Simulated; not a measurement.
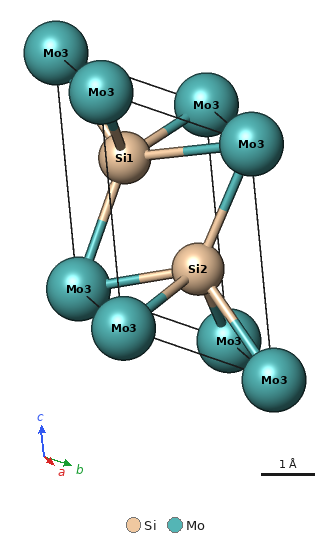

The structure as given in the input (ball-and-stick view of the reduced cell, seen slightly off an axis; atoms are numbered from 1 in the order of the input). An atom can appear more than once, as a periodic image.

**Two runs on MoSi2**

System: MoSi2 (Cm, 3 atoms in the cell).
Method of run 1: DFT PBE, scalar-relativistic, plane waves, PAW, PAW set soft_1, no spin polarisation.

The structure derives from an entry of the Crystallography Open Database. Text and figures count atoms from 1; the logs count them from 0 in places.

## The input, run 1
```yaml
crystal:
  lattice:
    - [-1.6084858705, 1.6084858705, 3.9366136217]
    - [1.6084858705, -1.6084858705, 3.9366136217]
    - [1.6084858705, 1.6084858705, -3.9366136217]
  atoms:
    - { symbol: Si, position: [0.3350971189, 0.2727092535, -0.0623878654] }
    - { symbol: Si, position: [0.6649028811, 0.6271966127, -0.0377062684] }
    - { symbol: Mo, position: [0.0, 0.0292980068, 0.0292980068] }
basis:
  ecutwfc: 420
kpoints:
  mp_grid: { grid: [18, 18, 18] }
hamiltonian:
  xc: pbe
  pseudopotentials: { kind: paw, paw: { folder: soft_1 } }
scf:
  occupations: { method: gaussian, width: 0.15 }
output:
  forces: true
  stress: true
  eigenvalues: true
  write_density: true
  write_potential: true
  elf: true
  volumetric_format: npy
```

Launched with:
```bash
dft run input.yaml --threads 2 --pin off --max-ram 4096MiB --backend cpu --events-out ev --progress --plain --runs-dir out
```

Hardware: 2 threads of Arm Neoverse V2, 24 GiB of memory available, shared host.

## Output, shortened to warnings, some set-up lines, iterations and results (run 1)
```
Basis set: ecut = 420 eV, 793 PW (Γ), exchange–correlation on 64×64×64 points (8 copies of the dense FFT grid, shifted against one another)
Symmetry: 2 space group operations
k-points: 1550 of 5832 (time reversal used)
Initial density: superposition of atomic densities (chi_scale 0.1, normalization cell, long waves kept (reshape's long-wave potential 0.00 eV rms))
[...]
SCF iter   1: F=—  HF=-6230.021034 eV  |F-HF|=—  |Δ(HF+E_count)|=         —  Δρ=9.11e-2  dr2=5.00e0  ethr=3.10e-3  ⟨swp⟩=5.4  Hψ=134668  notcnv=0
SCF iter   2: F=—  HF=-6228.911974 eV  |F-HF|=—  |Δ(HF+E_count)|=    1.11e0  Δρ=3.19e-2  dr2=3.19e-1  ethr=3.10e-3  ⟨swp⟩=2.4  Hψ=58073  notcnv=0
SCF iter   3: F=—  HF=-6228.857799 eV  |F-HF|=—  |Δ(HF+E_count)|=   5.42e-2  Δρ=1.55e-2  dr2=7.80e-2  ethr=1.45e-3  ⟨swp⟩=2.8  Hψ=36198  notcnv=0
SCF iter   4: F=—  HF=-6228.842245 eV  |F-HF|=—  |Δ(HF+E_count)|=   1.56e-2  Δρ=2.39e-3  dr2=2.61e-3  ethr=3.55e-4  ⟨swp⟩=2.6  Hψ=35957  notcnv=0
SCF iter   5: F=—  HF=-6228.841638 eV  |F-HF|=—  |Δ(HF+E_count)|=   6.07e-4  Δρ=3.81e-4  dr2=1.07e-4  ethr=1.18e-5  ⟨swp⟩=2.7  Hψ=37818  notcnv=0
SCF iter   6: F=—  HF=-6228.841618 eV  |F-HF|=—  |Δ(HF+E_count)|=   2.03e-5  Δρ=3.54e-5  dr2=6.17e-7  ethr=4.88e-7  ⟨swp⟩=2.3  Hψ=30667  notcnv=0
SCF iter   7: F=—  HF=-6228.841629 eV  |F-HF|=—  |Δ(HF+E_count)|=   1.16e-5  Δρ=6.64e-6  dr2=1.98e-8  ethr=4.55e-10  ⟨swp⟩=9.8  Hψ=169862  notcnv=0
SCF iter   8: F=-6228.841629 eV  HF=-6228.841629 eV  |F-HF|=1.46e-10  |Δ(HF+E_count)|=   2.02e-9  Δρ=9.21e-7  dr2=3.74e-10  ethr=9.01e-11  ⟨swp⟩=4.8  Hψ=117513  notcnv=0
SCF 1 converged in 8 iterations: F = -6228.841629 eV  dr2 = 3.74e-10
SCF converged after 8 iterations
Free energy (F): -6228.841629 eV
Harris-Foulkes:  -6228.841629 eV  (|F-HF|=1.46e-10)
Internal energy: -6228.838761 eV  (E = F + TS)
E sigma→0 (E₀):  -6228.840195 eV
Entropy (-TS):   -0.002868 eV (-0.956 meV/atom)
Fermi energy:    15.699243 eV
--- Per-component energies (eV) ---
  E_band       = -51.618587
  E_kinetic    = 512.388867
  E_local      = -1147.946173  (includes V_loc(G=0)·N_el)
  E_nonlocal   = 193.011161
  E_hartree    = 437.544643
  E_xc         = -293.314745
  E_vxc        = -320.947719  (∫ρ·V_xc dr)
  E_paw        = -4235.179078  (= ΣΔE_a)
  E_vpaw       = -163.214010  (= ΣTr[D̂ρ^β])
  E_aug_tail   = 0.000123  (compensation charges beyond the density's cutoff)
  E_ewald      = -1695.343558
  E_smearing   = -0.002868  (= −TS)
  E_closure    = 0.000000  (closes the sum)
  Σ components = -6228.841629   (vs F -6228.841629, Δ=0.00e0)
--- Forces (eV/Å), atoms counted from 1 ---
  atom   1  Si     1.60899080     0.00000000    -0.50227031
  atom   2  Si     0.77891265     0.00000000     0.18559281
  atom   3  Mo    -2.38789802     0.00000000     0.31667698
  max |Σ_I F_I| component: 5.43e-6 eV/Å
--- Stress (GPa, compression-positive) ---
        3.335379       0.000000      -0.488151
        0.000000       7.000176       0.000000
       -0.488151       0.000000       3.412719
  P = ⅓ Tr σ = 4.5828 GPa (45.828 kbar)
```

For run 2 the input was changed thus:
```diff
-basis:
-  ecutwfc: 420
-  mp_grid: { grid: [18, 18, 18] }
+  mp_grid: { grid: [6, 6, 6], shift: [0.5, 0.5, 0.5] }
+  initial_density: { chi_scale: 0.1 }
-  write_density: true
-  write_potential: true
-  elf: true
-  volumetric_format: npy
```

How does run 2 compare with run 1?

The free energy of run 2 is 0.11 meV per atom lower, the joint effect of these numerical settings. The number of SCF iterations is the same. The irreducible k-points go from 1550 to 66.

## Output, shortened to warnings, some set-up lines, iterations and results (run 2)
```
Basis set: ecut = 420 eV, 793 PW (Γ), exchange–correlation on 64×64×64 points (8 copies of the dense FFT grid, shifted against one another)
Symmetry: 2 space group operations
k-points: 66 of 216 (time reversal used)
Initial density: superposition of atomic densities (chi_scale 0.1, normalization cell, long waves kept (reshape's long-wave potential 0.00 eV rms))
[...]
SCF iter   1: F=—  HF=-6230.013976 eV  |F-HF|=—  |Δ(HF+E_count)|=         —  Δρ=9.07e-2  dr2=4.94e0  ethr=3.10e-3  ⟨swp⟩=5.3  Hψ=5709  notcnv=0
SCF iter   2: F=—  HF=-6228.888897 eV  |F-HF|=—  |Δ(HF+E_count)|=    1.13e0  Δρ=2.76e-2  dr2=2.32e-1  ethr=3.10e-3  ⟨swp⟩=2.5  Hψ=2549  notcnv=0
SCF iter   3: F=—  HF=-6228.843021 eV  |F-HF|=—  |Δ(HF+E_count)|=   4.59e-2  Δρ=8.23e-3  dr2=1.19e-2  ethr=1.06e-3  ⟨swp⟩=2.3  Hψ=1488  notcnv=0
SCF iter   4: F=—  HF=-6228.842123 eV  |F-HF|=—  |Δ(HF+E_count)|=   8.98e-4  Δρ=9.88e-4  dr2=7.24e-4  ethr=5.39e-5  ⟨swp⟩=2.0  Hψ=1620  notcnv=0
SCF iter   5: F=—  HF=-6228.841945 eV  |F-HF|=—  |Δ(HF+E_count)|=   1.78e-4  Δρ=2.63e-4  dr2=2.23e-5  ethr=3.29e-6  ⟨swp⟩=2.3  Hψ=1460  notcnv=0
SCF iter   6: F=—  HF=-6228.841956 eV  |F-HF|=—  |Δ(HF+E_count)|=   1.11e-5  Δρ=8.09e-5  dr2=3.63e-6  ethr=1.02e-7  ⟨swp⟩=2.2  Hψ=1560  notcnv=0
SCF iter   7: F=—  HF=-6228.841955 eV  |F-HF|=—  |Δ(HF+E_count)|=   7.30e-7  Δρ=2.86e-5  dr2=2.25e-7  ethr=1.65e-8  ⟨swp⟩=2.1  Hψ=1380  notcnv=0
SCF iter   8: F=-6228.841955 eV  HF=-6228.841955 eV  |F-HF|=7.07e-9  |Δ(HF+E_count)|=  8.06e-10  Δρ=5.17e-6  dr2=1.06e-8  ethr=4.55e-10  ⟨swp⟩=4.7  Hψ=3994  notcnv=0
SCF 1 converged in 8 iterations: F = -6228.841955 eV  dr2 = 1.06e-8
SCF converged after 8 iterations
Free energy (F): -6228.841955 eV
Harris-Foulkes:  -6228.841955 eV  (|F-HF|=7.07e-9)
Internal energy: -6228.839099 eV  (E = F + TS)
E sigma→0 (E₀):  -6228.840527 eV
Entropy (-TS):   -0.002856 eV (-0.952 meV/atom)
Fermi energy:    15.790879 eV
--- Per-component energies (eV) ---
  E_band       = -51.619231
  E_kinetic    = 512.383181
  E_local      = -1147.939169  (includes V_loc(G=0)·N_el)
  E_nonlocal   = 193.011371
  E_hartree    = 437.539262
  E_xc         = -293.311688
  E_vxc        = -320.943965  (∫ρ·V_xc dr)
  E_paw        = -4235.178621  (= ΣΔE_a)
  E_vpaw       = -163.213087  (= ΣTr[D̂ρ^β])
  E_aug_tail   = 0.000123  (compensation charges beyond the density's cutoff)
  E_ewald      = -1695.343558
  E_smearing   = -0.002856  (= −TS)
  E_closure    = -0.000000  (closes the sum)
  Σ components = -6228.841955   (vs F -6228.841955, Δ=0.00e0)
--- Forces (eV/Å), atoms counted from 1 ---
  atom   1  Si     1.61190402     0.00000000    -0.52264504
  atom   2  Si     0.78486051     0.00000000     0.20662772
  atom   3  Mo    -2.39672744     0.00000000     0.31600713
  max |Σ_I F_I| component: 3.71e-5 eV/Å
--- Stress (GPa, compression-positive) ---
        3.095621       0.000000      -0.490394
        0.000000       7.009173       0.000000
       -0.490394       0.000000       3.578883
  P = ⅓ Tr σ = 4.5612 GPa (45.612 kbar)
```

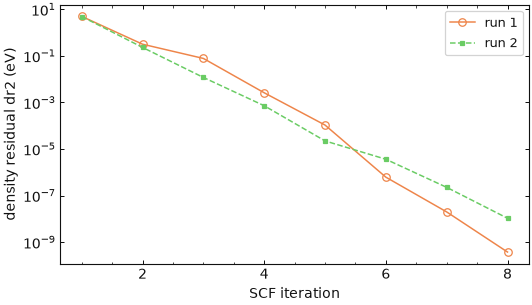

Convergence of the two runs: density residual dr2 against the SCF iteration. Run 1 takes 8 iterations in all, and run 2 takes 8.

## The two runs side by side

```tsv
quantity	run 1	run 2
outcome	converged	converged
free energy per atom (eV)	−2076.2805	−2076.2807
energy per atom, smearing taken to zero (eV)	−2076.2801	−2076.2802
gap on the mesh (eV)	0.00	0.00
pressure (GPa)	4.58	4.56
largest force (eV/Å)	2.409	2.417
SCF iterations	8	8
irreducible k-points	1550	66
plane waves at Γ	793	793
wall time (shared host)	60 s	1.9 s
```

For run 2: These settings are looser than, or depart from, a standard set-up, so the numbers are not reference values for this system.
